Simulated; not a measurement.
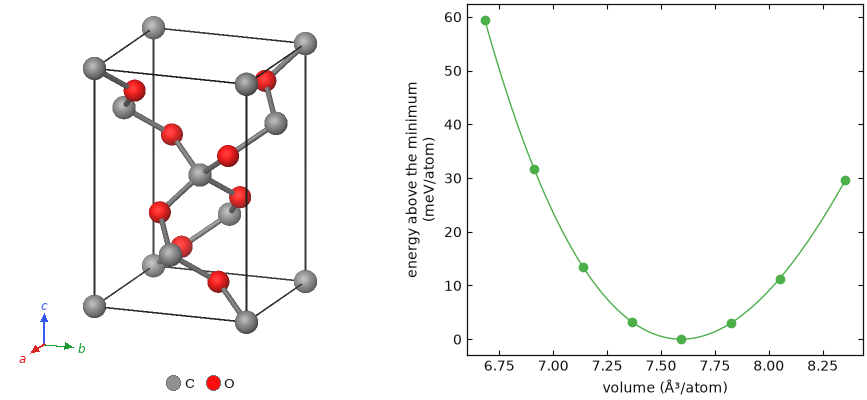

How it was computed, with an electronic-structure code: third-order Birch-Murnaghan fit to density functional energies at scaled volumes of the given relaxed cell, shape and atoms relaxed at each volume; energies count from the fitted minimum; plane waves with PAW datasets, Γ-centred k mesh. Level: PBEsol, no spin polarisation.

- wave cutoff: 420 eV
- k mesh: 8×8×8
- occupations: Gaussian
- smearing width: 0.02 eV

Structure:
```yaml
crystal:
  lattice:
    - [-1.95895, 1.95895, 2.96865]
    - [1.95895, -1.95895, 2.96865]
    - [1.95895, 1.95895, -2.96865]
  atoms:
    - { symbol: C, position: [0.75000, 0.25000, 0.50000] }
    - { symbol: C, position: [0.00000, 0.00000, 0.00000] }
    - { symbol: O, position: [0.70777, 0.12500, 0.08277] }
    - { symbol: O, position: [0.04223, 0.62500, 0.91723] }
    - { symbol: O, position: [0.37500, 0.29223, 0.41723] }
    - { symbol: O, position: [0.87500, 0.95777, 0.58277] }
```

Figure. Energy above the minimum against volume for CO₂, space group I-42d (No. 122). The conventional cell is drawn beside the plot.

A third-order Birch–Murnaghan fit gives V0 = 7.59 Å³/atom, B0 = 144 GPa and B′ = 3.6. The energy above the minimum is 59.4 meV/atom at volume 6.683 Å³/atom and 29.6 meV/atom at 8.354 Å³/atom; the lowest computed point is at volume 7.595 Å³/atom (0.0 meV/atom).

Wall times with 6 atoms in the input, where recorded: PBEsol fixed-volume relaxation (7 runs), 10 to 18 s each; PBEsol cell relaxation, 24 s. They ran on 2 threads of Intel Xeon 6975P-C (Granite Rapids) or Intel Xeon Platinum 8259CL (Skylake/Cascade Lake). Each time covers all that its run computed. The hosts were shared with other jobs. The program was a development build.
